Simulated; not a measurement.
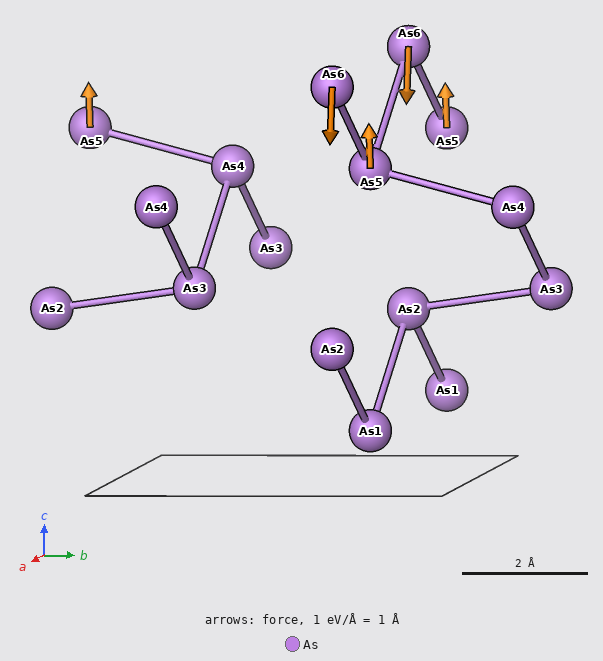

Starting geometry of a slab of composition As (cut from the Cmce phase) with the computed forces as orange arrows. Style: ball-and-stick. Shown: the cell of the calculation, outlined in the plane, without the vacuum, slightly off an axis.

Case: clean slab, lower half held. The slab is the (0 0 1) face of As. 3 atoms are held fixed.

The calculation used DFT PBEsol, scalar-relativistic, plane waves, PAW. Set-up: plane-wave cutoff 420 eV; k-point mesh 8 × 6 × 1; occupations gaussian; smearing width 0.1 eV; no spin polarisation; dipole correction; atoms relaxed in a fixed cell; force threshold 0.03 eV/Å; at most 70 steps.

Q: What follows when this structure is relaxed?

A: It isn't relaxed: the largest force vector, on As6, is 0.97 eV/Å. The final displacements have little in common with the starting forces (cosine between the two patterns 0.16). The largest move is that of As6, 1.52 Å at 66° to the normal (−c side). The cell stays as it was. Some distances before and after: As4–As6 3.692 → 2.518 Å, As3–As5 3.692 → 2.926 Å, As4–As5 2.479 → 2.676 Å, As3–As4 2.500 → 2.538 Å. Bond angles that change, for instance: As4–As5–As6 97.4° → 108.2°, As2–As3–As4 97.4° → 88.5°, As3–As4–As5 97.4° → 99.8°. After 11 geometry steps the energy has fallen by 0.421 eV per cell of the calculation. Largest force component left free by the constraints: 0.97 eV/Å at the start, 0.014 eV/Å at the end.

Run time: a run of the PBEsol relaxation behind this (6 atoms in its input) took 6.1 min (wall time) on one thread of Intel Xeon 6975P-C (Granite Rapids), with a peak memory of 0.95 GiB. The command was `dft run input.yaml --threads 1 --pin off --max-ram 3072MiB --backend cpu --events-out ev --progress --plain --runs-dir out`. The host was shared, so the time is rough. The program was a development build.
